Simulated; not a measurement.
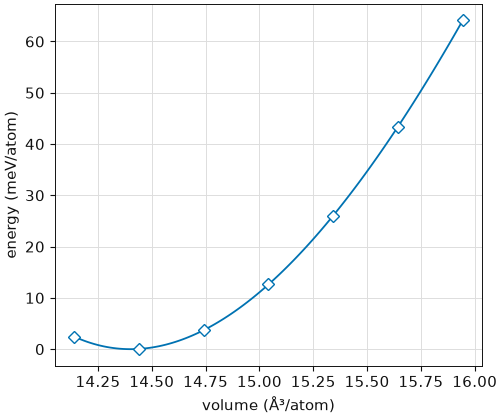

Plotted: energy against volume for MnPd, space group Pm-3m (No. 221).

The given structure:
```
Pd Mn
1.0
     3.11013    0.00000    0.00000
     0.00000    3.11013    0.00000
     0.00000    0.00000    3.11013
Pd Mn
1 1
Direct
  0.50000 0.50000 0.50000
  0.00000 0.00000 0.00000
```

Method: all-electron LAPW DFT, collinear spins; energies at scaled volumes of the given cell, shape and fractions fixed, counted from the fit's minimum, third-order Birch-Murnaghan fit. Level: PBEsol, collinear spin.

k mesh 9×9×9; occupations Fermi–Dirac; smearing width 0.05 eV; potentials all electron LAPW, scalar relativistic; program settings basis error eV/atom 0.001.

From this curve and the settings, what does the calculation give for the pressure and cell moment at the same points?

The pressure falls from 3.06 GPa at volume 14.14 Å³/atom to −11.87 GPa at 15.94 Å³/atom, and changes sign near 14.40 Å³/atom. The cell moment rises from 4.30 μB at volume 14.14 Å³/atom to 4.48 μB at 15.94 Å³/atom.

```csv
volume (Å³/atom),pressure (GPa),cell moment (μB)
14.14,3.06,4.30
14.44,-0.41,4.31
14.74,-3.41,4.33
15.04,-6.01,4.36
15.34,-8.24,4.40
15.64,-10.18,4.44
15.94,-11.87,4.48
```

Run time: the PBEsol equation of state behind this (2 atoms in its input) needed 4.3 min (wall time) on 2 threads of Intel Xeon at 2.5 GHz (Skylake/Cascade Lake). The host was shared, and the program was a development build.
